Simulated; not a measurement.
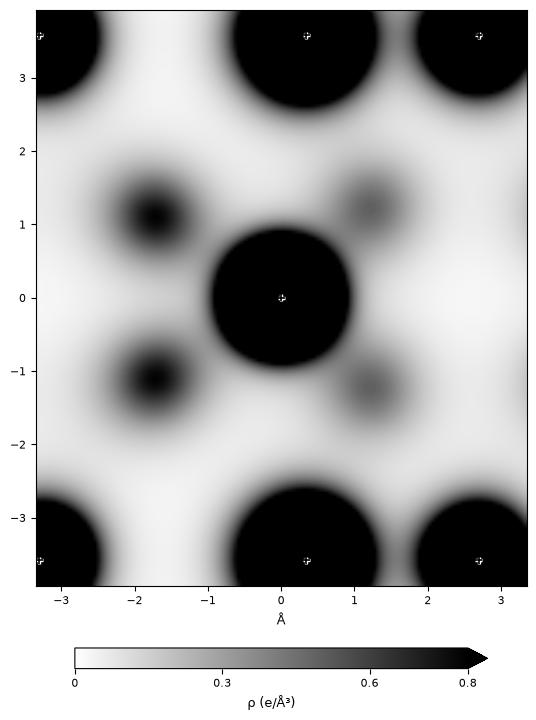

The valence charge density (pseudo) on a plane through atoms (crosses mark nuclei in the plane).

All numbers below come from an electronic-structure code, DFT PBEsol, scalar-relativistic, plane waves, PAW.

Candidates:
A. WO$_{3}$ (slab), a = 3.93 Å, b = 7.52 Å, c = 24.40 Å, α = 90.00°, β = 90.00°, γ = 90.00°. 
B. PtSe$_{2}$ (slab), a = 3.76 Å, b = 6.15 Å, c = 23.51 Å, α = 90.00°, β = 90.00°, γ = 107.81°. Not relaxed (largest force component 1.0 eV/Å).
C. ZrPbO$_{3}$, a = 4.12 Å, b = 5.86 Å, c = 5.99 Å, α = 90.00°, β = 90.00°, γ = 90.00°. Space group Amm2.

> Which candidate gave the map?

Candidate C: ZrPbO$_{3}$ on the (110) plane of the conventional cell, which holds Zr, Pb and O. Pb–O (2.35 Å): ρ is about 0.43 e/Å³ halfway.

Run times: 3 timed runs behind this (inputs of 5 to 24 atoms) took 10 s to 12 min of wall time each, on 4 threads of various Arm Neoverse and Intel Xeon processors. The hosts were shared, so the times are rough. The program was a development build.
